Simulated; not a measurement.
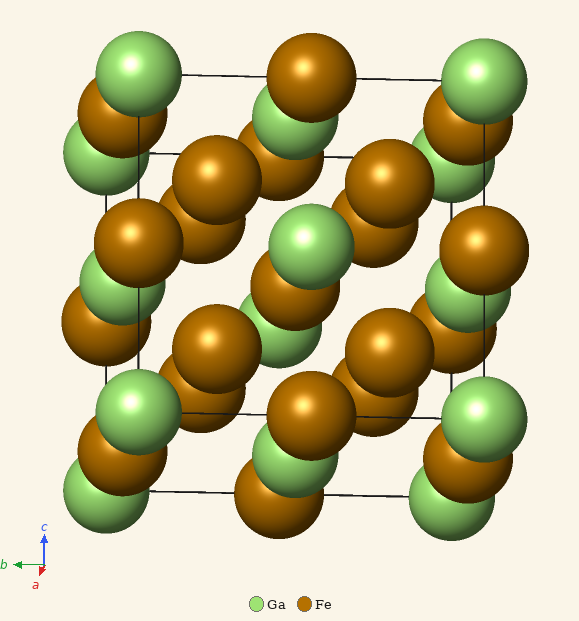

The structure above is drawn in spheres-only style and viewed from a general direction. One conventional unit cell is outlined, and atoms on its boundary appear in each equivalent place.

Cell parameters: a = 5.76 Å, b = 5.76 Å, c = 5.76 Å, α = 90.00°, β = 90.00°, γ = 90.00°.

The composition is GaFe3.

### What are the crystal system and the lattice centring?

Face-centred cubic.

### Name the space group.

Fm-3m (No. 225), with Ga on 4a, Fe on 4b and Fe on 8c.

### Which known structure type is this?

D0₃ (BiF₃ or Fe₃Al type).

Its origin is a structure listed in the Materials Project. Relaxation method: DFT PBE, scalar-relativistic, plane waves, PAW.

Cost: the PBE cell relaxation behind this (4 atoms in its input) took 2.7 min (wall time) on one thread of Arm Neoverse V2, with a peak memory of 0.6 GiB. The host was shared, and the program was a development build.
